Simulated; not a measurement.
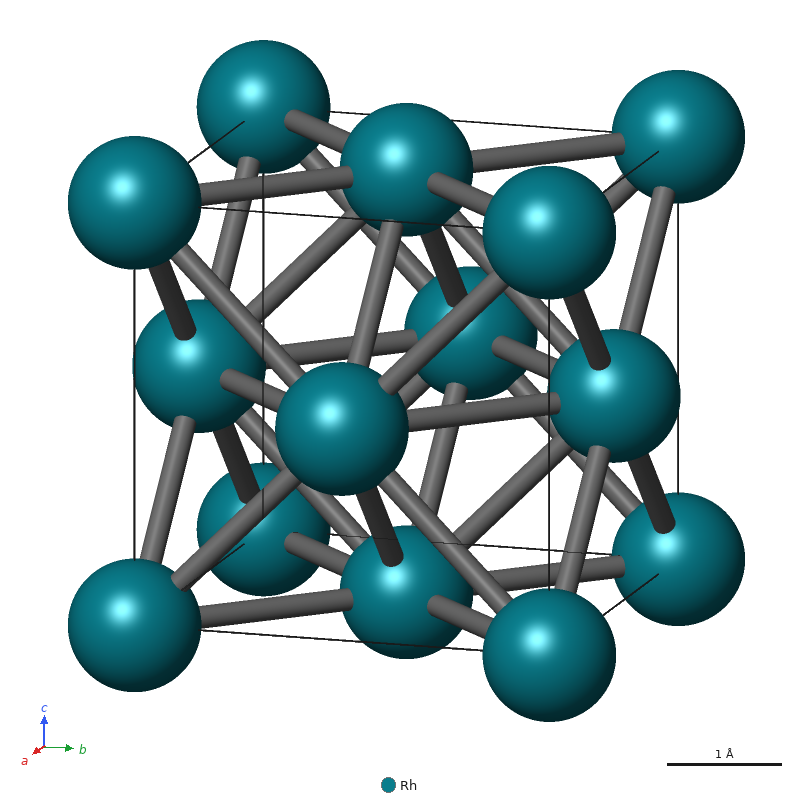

Ball-and-stick drawing of the structure, looking slightly off an axis. One conventional unit cell is framed, with atoms on its boundary repeated.

Rh, face-centred cubic (Cu type), space group Fm-3m (No. 225), a = 3.830 Å, b = 3.830 Å, c = 3.830 Å, α = 90.00°, β = 90.00°, γ = 90.00°. Provenance: a measured structure from the Crystallography Open Database. Earlier steps of the study, as a rule a relaxation of our own, may have changed the cell and positions, so they can lie some per cent off the listed ones. It was run through an electronic-structure code as a DFT input.

This one geometry was computed with an electronic-structure code (DFT, plane waves, PAW) at four levels of theory: LDA, r2SCAN, PBE and PBE with spin-orbit coupling.

Which level gives the highest pressure at this volume, and what does that say about its equilibrium volume?

Answer. Highest: PBE (0.0 GPa) and PBE with spin-orbit coupling (0.2 GPa), which points to the largest equilibrium volume. Lowest, with the smallest volume: LDA (-16.4 GPa). Levels within 0.5 GPa of each other can't be told apart.

How does the band gap change with the level of theory?

Answer. All levels give a metal.

Collect the results in a table.

Answer.
| level | cutoff (eV) | k-mesh of the run's cell | gap (eV) | pressure (GPa) |
| --- | --- | --- | --- | --- |
| LDA | 420 | 18×18×18 | metal | -16.4 |
| r2SCAN | 500 | 18×18×18 | metal | -6.3 |
| PBE | 420 | 18×18×18 | metal | 0.0 |
| PBE with spin-orbit coupling | 420 | 18×18×18 | metal | 0.2 |

Gaps are taken on the k-mesh, the band path or extra points of each run.

Wall-clock times: LDA single point, 12 s; PBE single point, 17 s; r2SCAN single point, 21 s; PBE single point with spin-orbit coupling, 23 s. They ran on one thread of Arm Neoverse V1 or Intel Xeon Platinum 8259CL (Skylake/Cascade Lake). Launch command: `dft run input.yaml --threads 1 --pin off --max-ram 2560MiB --backend cpu --events-out ev --progress --plain --runs-dir out`. The times give a sense of scale, and aren't a controlled comparison. The hosts were shared, and the program was a development build.
